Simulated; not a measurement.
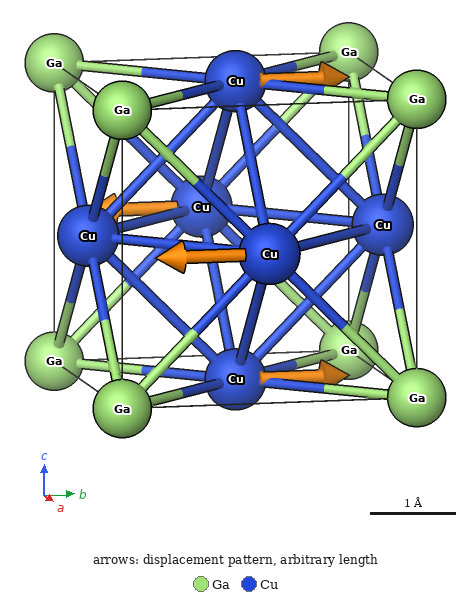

One vibrational mode of solid GaCu3 at the zone centre. The orange arrows give the relative displacements of the atoms. A ball-and-stick model of the cell of the calculation, seen slightly off an axis.

Computed with DFT LDA, scalar-relativistic, plane waves, PAW. (plane-wave cutoff 420 eV; k-point mesh 12 × 12 × 12; occupations fermi dirac; smearing width 0.15 eV; no spin polarisation)

The frequencies depend somewhat on the k-mesh and the smearing.

**Give the symmetry, activity and frequency of this mode.**

This is the T₂u mode (triply degenerate; one member of the set is drawn) at 161 cm⁻¹, the lowest optical level, silent by symmetry (neither infrared- nor Raman-active). The Ga atoms stay at rest; all motion is along b; atoms of one kind move against one another, with no net shift of their sublattice.

The LDA phonon run behind this took 5.7 min on one thread (processor not recorded). The program was a development build.
